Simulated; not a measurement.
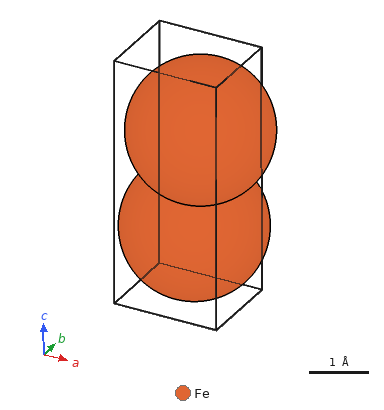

An orthographic space-filling view of the structure, slightly off an axis. Lines trace the edges of the unit cell.

Lattice: a = 2.45 Å, b = 2.69 Å, c = 4.33 Å, α = 90.05°, β = 89.90°, γ = 117.24°.

**Give the number of atoms in the outlined cell.**

2 (iron), counting shared atoms by their share.

**What is the undistorted parent?**

Strictly the space group is P-1 (No. 2, within 0.01 Å). It is a distorted form of a primitive hexagonal structure, space group P6_3/mmc (No. 194) within 0.60 Å: hexagonal close-packed (Mg type).

Its origin is a structure listed in the Materials Project. The cell was then strained or its atoms displaced on purpose. The program was used for an electronic-structure calculation on it.

At this level of theory the cell isn't at rest (stretched, at -7 GPa), so its distances can differ from those at equilibrium, the more so the softer the solid.

Run time: a run of the calculation behind this (2 atoms in its input) took 64 s of wall time on one thread of Intel Xeon 6975P-C (Granite Rapids), with a peak memory of 1.6 GiB. The host was shared, and the program was a development build.
